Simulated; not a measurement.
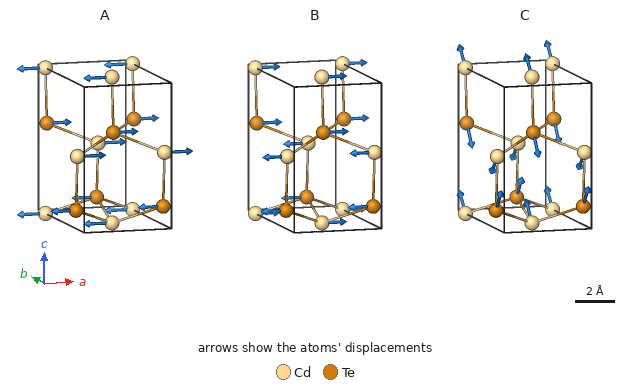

Modes of solid CdTe, space group Cmc2₁ (No. 36), at the zone centre. Displacements are drawn as blue arrows; their common scale and sign are arbitrary. Style: ball-and-stick. Shown: the conventional cell (2 times the calculation's cell), slightly off an axis. Lengths and directions refer to the drawn axes.

All numbers below come from an electronic-structure code, DFT PBE, scalar-relativistic, plane waves, PAW.

Frequencies are those without the non-analytic (LO–TO) term.

Question: Which are infrared-active and which Raman-active?

Answer: A is A₂, Raman-active by symmetry (28 cm⁻¹). B is A₂, Raman-active by symmetry (128 cm⁻¹). C is B₂, infrared- and Raman-active by symmetry (136 cm⁻¹).

Time and hardware: the PBE phonon run behind this took 6.3 min on 2 threads of Intel Xeon Platinum 8259CL (Skylake/Cascade Lake), with a peak memory of 1.2 GiB. The host was shared, and the program was a development build.
